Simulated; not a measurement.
## Geometry relaxation, with input and output: GaSb₃ (part 2 of 2)

Continued. System: GaSb₃ (4 atoms in the cell). Method: DFT PBE, scalar-relativistic, plane waves, PAW, no spin polarisation; cutoff 420 eV, 12×12×12 k-mesh, Gaussian smearing of 0.1 eV. The structure comes from a database or a generator, so it may or may not be a known phase.

Geometry of the input (Å; fractional positions):
```
0.0000  3.7306  3.7306
3.7306  0.0000  3.7306
3.7306  3.7306  0.0000
Ga 0.0000  0.0000  0.0000
Sb 0.2500  0.2500  0.2500
Sb 0.7500  0.7500  0.7500
Sb 0.5000  0.5000  0.5000
```

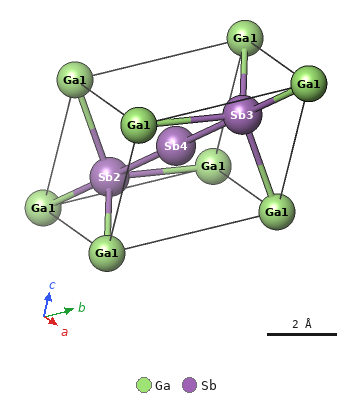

The geometry at step 3 of the log (ball-and-stick view of the cell of the calculation, seen slightly off an axis; atoms are numbered from 1 in the order of the input).

**Output, continued**
```
--- Per-component energies (eV) ---
  E_band       = -488.582081
  E_kinetic    = 733.187759
  E_local      = -6190.439759  (includes V_loc(G=0)·N_el)
  E_nonlocal   = 1506.346856
  E_hartree    = 2846.095753
  E_xc         = -484.504865
  E_vxc        = -346.434061  (∫ρ·V_xc dr)
  E_paw        = -15708.462580  (= ΣΔE_a)
  E_vpaw       = -1883.434322  (= ΣTr[D̂ρ^β])
  E_aug_tail   = -0.000119  (compensation charges beyond the density's cutoff)
  E_ewald      = -5937.901060
  E_smearing   = -0.010458  (= −TS)
  E_closure    = 0.000000  (closes the sum)
  Σ components = -23235.688474   (vs F -23235.688474, Δ=0.00e0)
--- Forces (eV/Å), atoms counted from 1 ---
  atom   1  Ga     0.00000000    -0.00000000    -0.00000000
  atom   2  Sb    -0.00000000     0.00000000     0.00000000
  atom   3  Sb     0.00000000    -0.00000000    -0.00000000
  atom   4  Sb     0.00000000    -0.00000000     0.00000000
  max |Σ_I F_I| component: 1.85e-17 eV/Å
--- Stress (GPa, compression-positive) ---
       -0.002567      -0.000000      -0.000000
       -0.000000      -0.002567       0.000000
       -0.000000      -0.000000      -0.002567
  P = ⅓ Tr σ = -0.0026 GPa (-0.026 kbar)
--- Band table (eV; the first three rows and the last of 72) ---
  k-point 0: bands = ["-18.5252", "-18.5252", "-18.5252", "-18.5176", "-18.5176", "-18.3500", "-18.3500", "-18.3475", "-18.3475", "-18.3475", "-18.3235", "-18.3235", "-18.3235", "-18.3182", "-18.3182", "-3.9849", "-3.9849", "-3.9849", "-3.9722", "-3.9722", "-1.6860", "3.2136", "4.2613", "7.7672", "8.2499", "8.2499", "8.2499", "8.4183", "8.4183", "8.4183", "10.1338", "10.1338", "10.1338", "14.3052", "14.3052"]
  k-point 1: bands = ["-18.5254", "-18.5254", "-18.5250", "-18.5173", "-18.5173", "-18.3498", "-18.3498", "-18.3470", "-18.3470", "-18.3467", "-18.3246", "-18.3238", "-18.3238", "-18.3187", "-18.3187", "-3.9853", "-3.9848", "-3.9848", "-3.9723", "-3.9723", "-1.6321", "3.1347", "4.1394", "7.4974", "7.7460", "7.9612", "7.9612", "8.7070", "8.7070", "9.2453", "10.1136", "10.1136", "10.6103", "14.5377", "14.5377"]
  k-point 2: bands = ["-18.5262", "-18.5262", "-18.5246", "-18.5167", "-18.5167", "-18.3489", "-18.3489", "-18.3455", "-18.3455", "-18.3442", "-18.3275", "-18.3246", "-18.3246", "-18.3201", "-18.3201", "-3.9862", "-3.9844", "-3.9844", "-3.9724", "-3.9724", "-1.4708", "2.8754", "3.8346", "6.9142", "7.6702", "7.6702", "7.7118", "8.8666", "8.8666", "10.2501", "10.2501", "10.3397", "11.6645", "15.1662", "15.1662"]
  k-point 71: bands = ["-18.5310", "-18.5249", "-18.5249", "-18.5139", "-18.5125", "-18.3468", "-18.3468", "-18.3444", "-18.3426", "-18.3364", "-18.3309", "-18.3309", "-18.3264", "-18.3264", "-18.3197", "-3.9873", "-3.9873", "-3.9803", "-3.9758", "-3.9724", "1.0004", "1.2381", "1.2381", "3.7873", "7.8418", "7.8418", "8.3270", "8.4147", "12.2730", "12.3933", "13.0290", "13.0290", "14.1768", "14.8086", "14.8086"]
--- Relaxed structure (3 steps of the walk, 3 accepted, 1 SCFs on fresh bases) ---
  F+E_penalty+E_count = -23235.68847386 eV   max|allowed force component| = 3.932e-17 eV/Å   (the final SCF, on the basis selected at the relaxed cell)
  cell:  # Å, volume = 102.7700 Å³
    - [1.1464587074015075e-34, 3.7177383373365913, 3.7177383373365913]
    - [3.7177383373365913, -1.528611609868677e-34, 3.7177383373365913]
    - [3.7177383373365913, 3.7177383373365913, -3.948913325494082e-34]
  atoms:
    - { symbol: Ga, position: [-1.100314065728625e-35, 2.1308869573789948e-35, 1.4721269516277595e-35] }
    - { symbol: Sb, position: [0.25, 0.25, 0.25] }
    - { symbol: Sb, position: [0.75, 0.75, 0.75] }
    - { symbol: Sb, position: [0.5, 0.5, 0.5] }
```

**Trajectory as extended XYZ (Å, eV, eV/Å), 4 frames, from step=1 to step=4**
```
4
Lattice="0.0000 3.7306 3.7306 3.7306 0.0000 3.7306 3.7306 3.7306 0.0000" Properties=species:S:1:pos:R:3:forces:R:3 step=1 energy=-23235.68661 pressure_GPa=-0.55
Ga    0.0000    0.0000    0.0000    0.0000   0.0000   0.0000
Sb    1.8653    1.8653    1.8653    0.0000   0.0000   0.0000
Sb    5.5959    5.5959    5.5959    0.0000   0.0000   0.0000
Sb    3.7306    3.7306    3.7306    0.0000   0.0000   0.0000
4
Lattice="0.0000 3.7136 3.7136 3.7136 0.0000 3.7136 3.7136 3.7136 0.0000" Properties=species:S:1:pos:R:3:forces:R:3 step=2 energy=-23235.68862 pressure_GPa=0.18
Ga    0.0000    0.0000    0.0000    0.0000   0.0000   0.0000
Sb    1.8568    1.8568    1.8568    0.0000   0.0000   0.0000
Sb    5.5704    5.5704    5.5704    0.0000   0.0000   0.0000
Sb    3.7136    3.7136    3.7136    0.0000   0.0000   0.0000
4
Lattice="0.0000 3.7177 3.7177 3.7177 0.0000 3.7177 3.7177 3.7177 0.0000" Properties=species:S:1:pos:R:3:forces:R:3 step=3 energy=-23235.68873 pressure_GPa=-0.00
Ga    0.0000    0.0000    0.0000    0.0000   0.0000   0.0000
Sb    1.8589    1.8589    1.8589    0.0000   0.0000   0.0000
Sb    5.5766    5.5766    5.5766    0.0000   0.0000   0.0000
Sb    3.7177    3.7177    3.7177    0.0000   0.0000   0.0000
4
Lattice="0.0000 3.7177 3.7177 3.7177 0.0000 3.7177 3.7177 3.7177 0.0000" Properties=species:S:1:pos:R:3:forces:R:3 step=4 energy=-23235.68847 pressure_GPa=-0.00
Ga    0.0000    0.0000    0.0000    0.0000   0.0000   0.0000
Sb    1.8589    1.8589    1.8589    0.0000   0.0000   0.0000
Sb    5.5766    5.5766    5.5766    0.0000   0.0000   0.0000
Sb    3.7177    3.7177    3.7177    0.0000   0.0000   0.0000
```

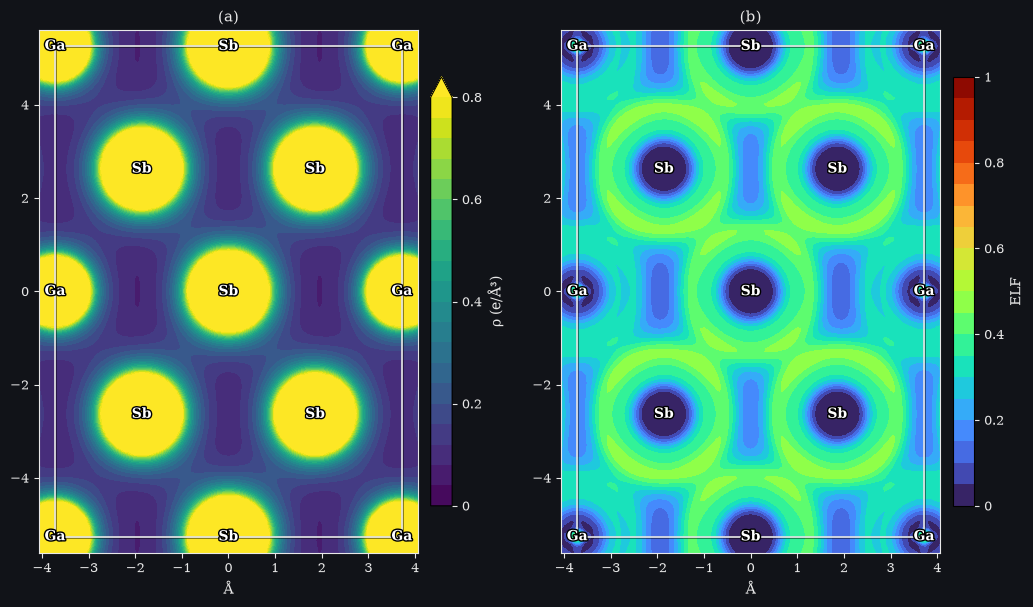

(a) valence pseudo-density; (b) electron localisation function on the (011) plane of the conventional cell. Atoms in the plane: Ga and Sb. Ga–Sb (3.22 Å): ρ at the midpoint is about 0.16 e/Å³; the ELF is about 0.35 at the midpoint (nearly free electrons, as in a simple metal). Sb–Sb (3.22 Å): the density is about 0.2 e/Å³ at the midpoint; the ELF is about 0.45 at the midpoint, as expected for metallic bonding. Away from the nuclei the density in this plane falls to 0.08 e/Å³ at its lowest. The strong features right at Ga lie inside the PAW spheres (semicore, d or f shells) and say nothing about bonding. The fields are those of the smooth PAW valence density.

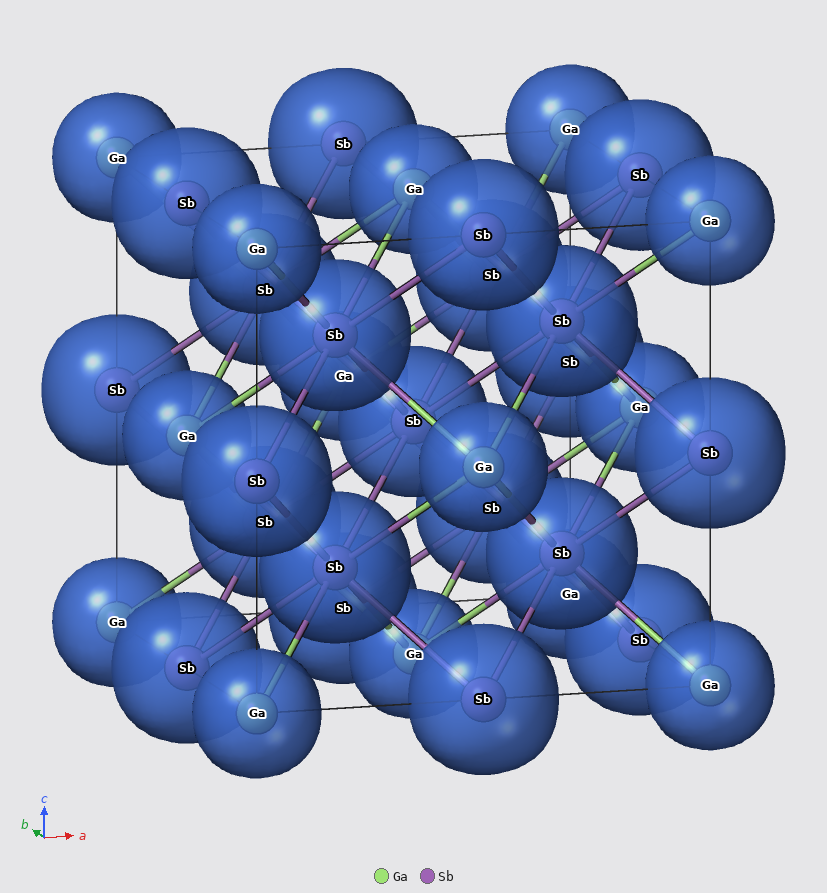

Isosurface of the valence pseudo-density at 0.3 e/Å³ (blue), seen slightly off an axis. Sticks mark near contacts. The outline is the cell set on symmetry axes. At this value the density breaks into separate islands; it holds about 80 % of the electrons treated as valence (semicore included). It is pinched off along the Ga–Sb (3.22 Å) and Sb–Sb (3.22 Å) contacts. On the grid the lowest density along these lines, outside the cores, is 0.15 e/Å³ (Ga–Sb, 3.22 Å) and 0.2 e/Å³ (Sb–Sb, 3.22 Å).

**Summary**

- outcome: converged
- space group (tolerance 0.01 Å): Fm-3m (225)
- electrons treated: 58
- free energy: −23235.6885 eV
- Fermi energy: 10.817 eV
- gap on the k-point mesh: none (metallic)
- pressure: 0.00 GPa
- final volume: 102.77 Å³
- largest force (length of the vector) at the end: under 0.001 eV/Å
- final cell: a = 5.258 Å, b = 5.258 Å, c = 5.258 Å, α = 60.00°, β = 60.00°, γ = 60.00°
- hardware: 1 thread of Intel Xeon @ 2.70GHz, 189 GiB of memory available, shared host
- wall time: 82 s
- peak memory: 0.54 GiB
